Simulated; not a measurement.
# CdTe (P1): convergence with smearing width

Aim: find how far smearing width must go before the results for CdTe settle, at r2SCAN. This setting moves, with any that are tied to it; all else stays.

Everything below comes from runs of the program. Logs are shortened: lines on timing, memory, paths and dates and some standing lists are left out, and cuts for length are marked.

## (1) The cell of the first run

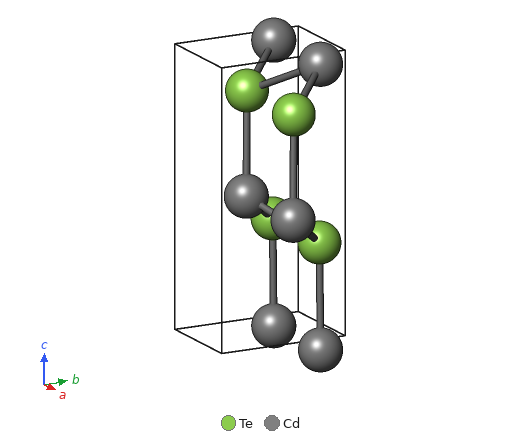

The structure, seen slightly off an axis (tellurium green, cadmium grey).

The cell comes from a database or a generator and needn't be the stable form of this composition.

The cell isn't the ideal one: atoms moved at random, drawn with an rms of 0.05 Å.

## (2) With smearing width 0.3 eV

Input file input.yaml:

```yaml
crystal:
  lattice:
    - [4.6332671542, 0.0, 0.0]
    - [-2.3166335771, 4.012527058, 0.0]
    - [0.0, 0.0, 7.60243218]
  atoms:
    - { symbol: Te, position: [0.660624, 0.333621, 0.871283] }
    - { symbol: Te, position: [0.333171, 0.665594, 0.375249] }
    - { symbol: Cd, position: [0.672465, 0.323687, 0.503089] }
    - { symbol: Cd, position: [0.333442, 0.674656, -0.001161] }
hamiltonian:
  xc: r2scan
  pseudopotentials: { kind: paw }
kpoints:
  mp_grid: { grid: [5, 5, 3] }
scf:
  occupations: { method: cold, width: 0.3 }
output:
  forces: true
  stress: true
  eigenvalues: true
```

Potentials or basis: built-in PAW.

Launch:

```console
> dft run input.yaml --threads 2 --pin off --max-ram 5632MiB --backend cpu --events-out ev --progress --plain --runs-dir out
```

It took 27 s on 2 threads of Arm Neoverse V1, shared host; peak memory 0.72 GiB.

Results:

| Property | Result |
| --- | --- |
| Free energy | -30528.2413 eV |
| Pressure | 0.0 GPa |
| Largest force | 0.269 eV/Å |
| Band gap on the k mesh | 1.17 eV, direct |

## (3) With smearing width 0.2 eV

input.yaml: that of step 2 with these lines changed.

```diff
@@ -16,3 +16,3 @@
 scf:
-  occupations: { method: cold, width: 0.3 }
+  occupations: { method: cold, width: 0.2 }
 output:
```

Potentials or basis: built-in PAW.

Launch:

```console
> dft run input.yaml --threads 2 --pin off --max-ram 5632MiB --backend cpu --events-out ev --progress --plain --runs-dir out
```

It took 27 s on 2 threads of Arm Neoverse V1, shared host; peak memory 0.72 GiB.

What came out:

```yaml
Free_energy: -30528.2413 eV
Pressure: 0.0 GPa
Largest_force: 0.269 eV/Å
Band_gap_on_the_k_mesh: 1.17 eV, direct
```

## (4) With smearing width 0.15 eV

input.yaml: that of step 3 with these lines changed.

```diff
@@ -16,3 +16,3 @@
 scf:
-  occupations: { method: cold, width: 0.2 }
+  occupations: { method: cold, width: 0.15 }
 output:
```

Launch:

```console
> dft run input.yaml --threads 2 --pin off --max-ram 5632MiB --backend cpu --events-out ev --progress --plain --runs-dir out
```

Run time: 22 s. Hardware: 2 threads of Arm Neoverse V1, shared host; peak memory 0.73 GiB.

Results:

- Free energy: -30528.2413 eV
- Pressure: 0.0 GPa
- Largest force: 0.269 eV/Å
- Band gap on the k mesh: 1.17 eV, direct

## (5) With smearing width 0.1 eV

input.yaml: that of step 4 with these lines changed.

```diff
@@ -16,3 +16,3 @@
 scf:
-  occupations: { method: cold, width: 0.15 }
+  occupations: { method: cold, width: 0.1 }
 output:
```

Launch:

```console
> dft run input.yaml --threads 2 --pin off --max-ram 5632MiB --backend cpu --events-out ev --progress --plain --runs-dir out
```

It took 22 s on 2 threads of Arm Neoverse V1, shared host; peak memory 0.73 GiB.

Results:

* Free energy: -30528.2413 eV
* Pressure: 0.0 GPa
* Largest force: 0.269 eV/Å
* Band gap on the k mesh: 1.17 eV, direct

## (6) With smearing width 0.05 eV

input.yaml: that of step 5 with these lines changed.

```diff
@@ -16,3 +16,3 @@
 scf:
-  occupations: { method: cold, width: 0.1 }
+  occupations: { method: cold, width: 0.05 }
 output:
```

Potentials or basis: built-in PAW.

Launch:

```console
> dft run input.yaml --threads 2 --pin off --max-ram 5632MiB --backend cpu --events-out ev --progress --plain --runs-dir out
```

Run time: 22 s. Hardware: 2 threads of Arm Neoverse V1, shared host; peak memory 0.73 GiB.

Results (log left out):

| Quantity | Value |
| --- | --- |
| Free energy | -30528.2413 eV |
| Pressure | 0.0 GPa |
| Largest force | 0.269 eV/Å |
| Band gap on the k mesh | 1.17 eV, direct |

## (7) With smearing width 0.025 eV

input.yaml: that of step 6 with these lines changed.

```diff
@@ -16,3 +16,3 @@
 scf:
-  occupations: { method: cold, width: 0.05 }
+  occupations: { method: cold, width: 0.025 }
 output:
```

Launch:

```console
> dft run input.yaml --threads 2 --pin off --max-ram 5632MiB --backend cpu --events-out ev --progress --plain --runs-dir out
```

Wall time 23 s (2 threads of Arm Neoverse V1, shared host); peak memory 0.73 GiB.

The run converged. Its results:

```
Free energy            : -30528.2413 eV
Pressure               : 0.0 GPa
Largest force          : 0.269 eV/Å
Band gap on the k mesh : 1.17 eV, direct
```

## (8) With smearing width 0.01 eV

input.yaml: that of step 7 with these lines changed.

```diff
@@ -16,3 +16,3 @@
 scf:
-  occupations: { method: cold, width: 0.025 }
+  occupations: { method: cold, width: 0.01 }
 output:
```

Launch:

```console
> dft run input.yaml --threads 2 --pin off --max-ram 5632MiB --backend cpu --events-out ev --progress --plain --runs-dir out
```

Run time: 22 s. Hardware: 2 threads of Arm Neoverse V1, shared host; peak memory 0.73 GiB.

The run converged. Its results:

```yaml
Free_energy: -30528.2413 eV
Pressure: 0.0 GPa
Largest_force: 0.269 eV/Å
Band_gap_on_the_k_mesh: 1.17 eV, direct
```

## (9) With smearing width 0.005 eV

input.yaml: that of step 8 with these lines changed.

```diff
@@ -16,3 +16,3 @@
 scf:
-  occupations: { method: cold, width: 0.01 }
+  occupations: { method: cold, width: 0.005 }
 output:
```

Potentials or basis: built-in PAW.

Launch:

```console
> dft run input.yaml --threads 2 --pin off --max-ram 5632MiB --backend cpu --events-out ev --progress --plain --runs-dir out
```

Output:

```text
Warning: RAYON_NUM_THREADS=2 ignored (pool sized by the plan → 2); use --threads N
Engine: dft, aarch64-unknown-linux-gnu
Pseudopotentials: kind: paw
Pseudopotential: Te, paw, valence charge 16, recommended cutoff 500 eV (meta_gga), Te.paw
Pseudopotential: Cd, paw, valence charge 20, recommended cutoff 500 eV (meta_gga), Cd.paw
Functional definition: r2SCAN
  parameter k0 = 0.174
  parameter k1 = 0.065
  parameter a1 = 4.9479
  exchange = r2scan_x(k0 = k0, k1 = k1, a1 = a1)
  correlation = r2scan_c
Crystal: 4 atoms, lattice volume = 141.338 Å³
Basis set: ecut = 500 eV, 3633 PW (Γ), exchange–correlation on 144×144×240 points (64 copies of the dense FFT grid, shifted against one another)
Bands: 44, of which v1, the nominal top of the filled ones, is band 36 counted from 1 (35 counted from 0)
Symmetry: 1 space group operations
Space group: P1 (ITA 1), of the structure as read, at distance tolerance 5.2e-5 Å
k-points: 38 of 75 (time reversal used)
Non-local potential: Te, projectors of the file, l = 0: 2, l = 1: 2, l = 2: 2, l = 3: 2
Non-local potential: Cd, projectors of the file, l = 0: 3, l = 1: 2, l = 2: 2, l = 3: 1
PAW form: soft (Blöchl's): semilocal exchange-correlation on the pseudo side does not see the compensation charge
PAW frozen core: Te, regenerated for the run's functional (the file was generated under x = pbe(κ = 0.804, μ = 0.2195149727645171), c = pbe(β = 0.06672455060314922))
PAW frozen core: Cd, regenerated for the run's functional (the file was generated under x = pbe(κ = 0.804, μ = 0.2195149727645171), c = pbe(β = 0.06672455060314922))
PAW one-centre angular grid: Te, 590 points (default); XC on 160 Gauss nodes
PAW one-centre angular grid: Cd, 590 points (default); XC on 160 Gauss nodes
Initial density: superposition of atomic densities (neutral atoms: chi_scale 0, normalization atom), corrected by the library's trained network
Initial wavefunctions: pseudopotential atomic-orbital guess
Functional: x = r2scan, c = r2scan; τ floored in thin density (d = 2e-4 eV/Å³)
SCF iter   1: F=—  HF=-30528.227098 eV  |F-HF|=—  |Δ(HF+E_count)|=         —  Δρ=4.47e-3  dr2=1.66e-2  dr2_τ=2.16e-2  ethr=1.77e-3  ⟨swp⟩=7.7  Hψ=6902  notcnv=0
preconditioner: auto → Resta (q_TF=auto, 2.438 Å⁻¹)  ε∞=3.5  [insulator: Δε(μ)=1.123 eV  Ē_g=11.915 eV  σ=0.005 eV  W_gap=1.00  n_scr=34 (ndim 8)  ℏωp=18.7 eV  f_vac=0.199  D(μ)=0.00/eV (n_scr^D=0)  ε∞_Penn≈3.5]
SCF iter   2: F=—  HF=-30528.238850 eV  |F-HF|=—  |Δ(HF+E_count)|=   1.18e-2  S|Δr|=    0.00e0  Δρ=2.42e-3  dr2=3.97e-3  dr2_τ=7.66e-4  ethr=2.31e-5  ⟨swp⟩=3.0  Hψ=3045  notcnv=0  defer=111
SCF iter   3: F=—  HF=-30528.241051 eV  |F-HF|=—  |Δ(HF+E_count)|=   2.20e-3  S|Δr|=    0.00e0  Δρ=6.04e-4  dr2=5.09e-4  dr2_τ=1.35e-5  ethr=5.52e-6  ⟨swp⟩=3.0  Hψ=3448  notcnv=0  defer=73
automatic band count: iteration 3 solves 43 bands in place of 44: the levels show a gap, and the empty bands left out lie too high to hold charge; the band table lists the bands solved (type scf.n_extra_bands for more)
SCF iter   4: F=—  HF=-30528.241284 eV  |F-HF|=—  |Δ(HF+E_count)|=   2.32e-4  S|Δr|=    0.00e0  Δρ=1.29e-4  dr2=4.14e-5  dr2_τ=1.58e-6  ethr=7.07e-7  ⟨swp⟩=2.1  Hψ=2783  notcnv=0  defer=73
SCF iter   5: F=—  HF=-30528.241274 eV  |F-HF|=—  |Δ(HF+E_count)|=   9.49e-6  S|Δr|=    0.00e0  Δρ=5.52e-5  dr2=5.18e-6  dr2_τ=1.73e-7  ethr=5.75e-8  ⟨swp⟩=2.0  Hψ=2625  notcnv=0  defer=73
SCF iter   6: F=—  HF=-30528.241278 eV  |F-HF|=—  |Δ(HF+E_count)|=   4.05e-6  S|Δr|=    0.00e0  Δρ=1.09e-5  dr2=2.82e-7  dr2_τ=4.72e-9  ethr=7.19e-9  ⟨swp⟩=2.0  Hψ=2245  notcnv=0  defer=73
SCF iter   7: F=-30528.241279 eV  HF=-30528.241279 eV  |F-HF|=5.46e-9  |Δ(HF+E_count)|=   2.78e-7  S|Δr|=    0.00e0  Δρ=3.37e-6  dr2=1.69e-8  dr2_τ=5.78e-10  ethr=1.39e-10  ⟨swp⟩=9.6  Hψ=6792  notcnv=0
SCF 1 converged in 7 iterations: F = -30528.241279 eV  dr2 = 1.69e-8
SCF converged after 7 iterations
Stability not checked: this state was not tested for a lower state beside it, because cold or Methfessel-Paxton smearing, or corrected tetrahedra, fill the levels in a way that the test cannot read (fill_not_monotonic; see scf.lower_state_search)
Free energy (F): -30528.241279 eV
Harris-Foulkes:  -30528.241279 eV  (|F-HF|=5.46e-9)
Internal energy: -30528.241279 eV  (E = F + TS)
E sigma→0 (E₀):  -30528.241279 eV
Fermi energy:    7.328728 eV
Step filling:    the computed levels leave a gap of 1.1673 eV = 233.5 smearing widths at the electron count; against every level under it full and every level over it empty, smearing changes F+E_penalty+E_count by +0.00e0 meV and its σ→0 estimate by +0.00e0 meV
--- Per-component energies (eV) ---
  E_band       = -1685.141958
  E_kinetic    = 1370.535906
  E_local      = -11030.647470  (includes V_loc(G=0)·N_el)
  E_nonlocal   = -551.265112
  E_hartree    = 5549.721848
  E_xc         = -566.397510
  E_vxc        = -714.470889  (∫ρ·V_xc dr)
  E_paw        = -17586.128511  (= ΣΔE_a)
  E_vpaw       = -1907.167066  (= ΣTr[D̂ρ^β])
  E_aug_tail   = -0.000064  (compensation charges beyond the density's cutoff)
  E_vtau       = 48.428914  (kinetic-family band-sum trace: ∫τ·v_τ [+ j·A + Jᵃ·Aᵃ] dr)
  E_ewald      = -7713.500537
  E_core_change = -0.559830  (= ΣΔE_core)
  E_smearing   = -0.000000  (= −TS)
  E_closure    = 0.000000  (closes the sum)
  Σ components = -30528.241279   (vs F -30528.241279, Δ=0.00e0)
--- Forces (eV/Å), atoms counted from 1 ---
  atom   1  Te     0.05317538     0.12087071     0.21250472
  atom   2  Te     0.15553185    -0.12225091    -0.10290257
  atom   3  Cd    -0.16031393     0.11836417    -0.18007092
  atom   4  Cd    -0.04838410    -0.11698436     0.07046039
  max |Σ_I F_I| component: 9.20e-6 eV/Å
--- Stress (GPa, compression-positive) ---
       -0.361203       0.113607      -0.203733
        0.113607       0.228048       0.012401
       -0.203733       0.012401       0.153378
  P = ⅓ Tr σ = 0.0067 GPa (0.067 kbar)
--- Band table (eV; the first three rows and the last of 38) ---
  k-point 0: bands = ["-98.1913", "-98.1652", "-58.3450", "-58.3441", "-58.3424", "-58.3195", "-58.3180", "-58.3154", "-30.0249", "-30.0200", "-30.0137", "-30.0078", "-30.0059", "-29.9577", "-29.9563", "-29.9438", "-29.9406", "-29.9388", "-4.6237", "-4.2370", "-1.7983", "-1.7939", "-1.7722", "-1.7343", "-1.7166", "-1.5594", "-1.5575", "-1.5254", "-1.5222", "-1.1912", "2.3881", "5.9037", "5.9932", "6.6249", "6.6905", "6.7415", "7.9089", "8.7710", "11.6459", "11.7610", "11.9350", "12.8451", "12.9500"]
  k-point 1: bands = ["-98.1912", "-98.1652", "-58.3450", "-58.3441", "-58.3424", "-58.3195", "-58.3180", "-58.3154", "-30.0249", "-30.0200", "-30.0137", "-30.0078", "-30.0059", "-29.9577", "-29.9563", "-29.9438", "-29.9406", "-29.9388", "-4.5321", "-4.3205", "-1.7852", "-1.7690", "-1.7490", "-1.7312", "-1.7070", "-1.5528", "-1.5515", "-1.5280", "-1.5268", "-1.4335", "3.2091", "5.0167", "6.0798", "6.1574", "6.4772", "6.5408", "8.9694", "9.0589", "11.7300", "11.8468", "11.9512", "12.4186", "12.5225"]
  k-point 2: bands = ["-98.1912", "-98.1652", "-58.3450", "-58.3441", "-58.3424", "-58.3195", "-58.3180", "-58.3154", "-30.0248", "-30.0201", "-30.0136", "-30.0078", "-30.0058", "-29.9576", "-29.9563", "-29.9437", "-29.9405", "-29.9387", "-4.5060", "-4.1876", "-1.7714", "-1.7483", "-1.7137", "-1.6960", "-1.6734", "-1.5694", "-1.5570", "-1.5358", "-1.5199", "-1.1128", "2.5615", "4.6143", "5.0323", "5.5653", "6.3133", "6.4692", "9.2009", "9.7664", "11.3507", "12.0415", "12.1484", "13.0783", "13.4085"]
  k-point 37: bands = ["-98.1912", "-98.1652", "-58.3451", "-58.3441", "-58.3424", "-58.3195", "-58.3180", "-58.3154", "-30.0248", "-30.0199", "-30.0138", "-30.0077", "-30.0057", "-29.9576", "-29.9563", "-29.9438", "-29.9403", "-29.9387", "-4.3020", "-4.1692", "-1.7345", "-1.7218", "-1.6944", "-1.6805", "-1.5812", "-1.5713", "-1.5409", "-1.5268", "-1.3491", "-1.1462", "2.8864", "3.3675", "4.8200", "4.8607", "5.4052", "5.8039", "9.8290", "10.4739", "11.5745", "11.6646", "12.4511", "12.5044", "13.2668"]
```

It took 22 s on 2 threads of Arm Neoverse V1, shared host; peak memory 0.73 GiB.

Results:

```
Free energy            : -30528.2413 eV
Pressure               : 0.0 GPa
Largest force          : 0.269 eV/Å
Band gap on the k mesh : 1.17 eV, direct
```

## (10) The series at a glance

```tsv
smearing width	energy less the tightest run, at zero smearing (meV/atom)	SCF cycles	CPU time (s)	peak memory (GiB)
0.3 eV	0.00	9	53	0.72
0.2 eV	0.00	9	53	0.72
0.15 eV	0.00	7	43	0.73
0.1 eV	0.00	7	43	0.73
0.05 eV	0.00	7	43	0.73
0.025 eV	0.00	7	45	0.73
0.01 eV	0.00	7	43	0.73
0.005 eV	0.00	7	43	0.73
```

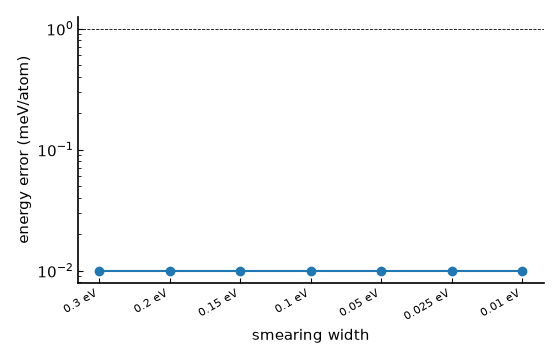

Size of the energy error against the tightest run, which is left out; errors under 0.01 meV/atom are drawn at 0.01, and the dashed line marks 1 meV/atom.

Against the tightest run, the energy stays within 1 meV/atom from 0.3 eV on. The tightest run that finished is the yardstick and may itself not be fully converged.

Caveats: odd divisions of the mesh miss points on the zone boundary, where band edges often lie, so the gap on the mesh can be too wide; spin-orbit coupling is left out, which moves the levels of the heavy elements.
